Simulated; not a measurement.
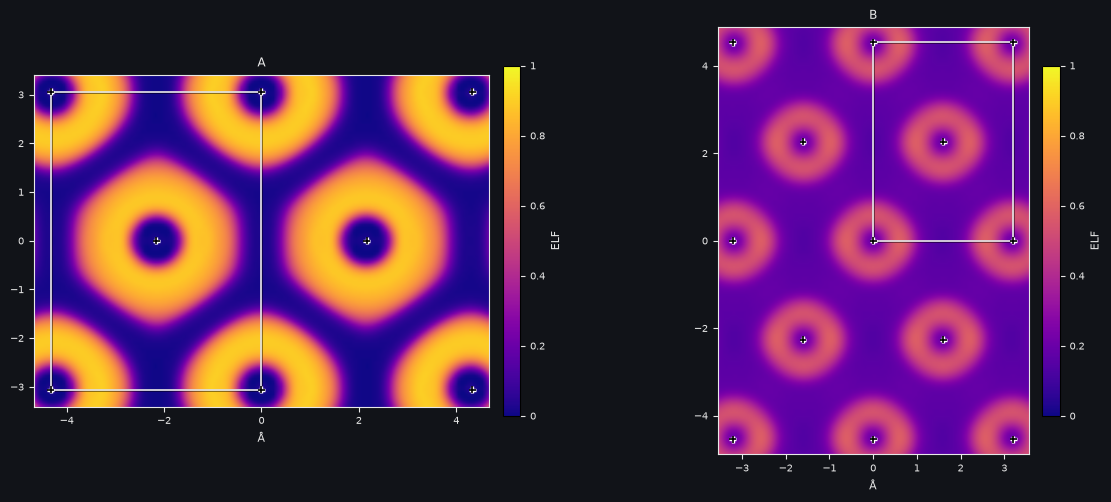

The ELF of 2 systems, each on a plane through atoms (crosses mark nuclei in the plane).

Theory: Kohn-Sham DFT of a periodic cell, r2SCAN, built-in PAW.

System 1: CsBr, the (110) plane of the conventional cell. Space group Pm-3m; a cell that goes back to a database of computed crystals (as listed there, or changed since), not necessarily the ambient phase.

```yaml
crystal:
  lattice:
    - [4.32562, 0.00000, 0.00000]
    - [0.00000, 4.32562, 0.00000]
    - [0.00000, 0.00000, 4.32562]
  atoms:
    - { symbol: Cs, position: [0.00000, 0.00000, 0.00000] }
    - { symbol: Br, position: [0.50000, 0.50000, 0.50000] }
```

System 2: Pd, the (101̄) plane of the conventional cell. Space group Im-3m; a cell that goes back to a database of computed crystals (as listed there, or changed since), not necessarily the ambient phase; computed pressure about −13 GPa in this cell.

```
Pd
1.0
     3.20624    0.00000    0.00000
     0.00000    3.20624    0.00000
     0.00000    0.00000    3.20624
Pd
2
Direct
  0.00000 0.00000 0.00000
  0.50000 0.50000 0.50000
```

Q: Which map belongs to which system?

A: Panel A is system 1, CsBr: the plane holds Cs and Br. Cs–Br (3.75 Å): the ELF is about 0.05 at the midpoint (a largely ionic contact). Panel B is system 2, Pd: the plane holds Pd. Pd–Pd (2.78 Å): the ELF is about 0.20 at the midpoint: no shared electron pair shows on this line.

Time and hardware: of two timed runs behind this (r2SCAN single point), the shorter took 6.9 s of wall time and the longer 9.6 s, on 2 threads of Intel Xeon at 2.5 GHz (Skylake/Cascade Lake). Launch command: `dft run input.yaml --threads 2 --pin off --max-ram 5632MiB --backend cpu --events-out ev --progress --plain --runs-dir out`. The hosts were shared, so the times are rough. The program was a development build.
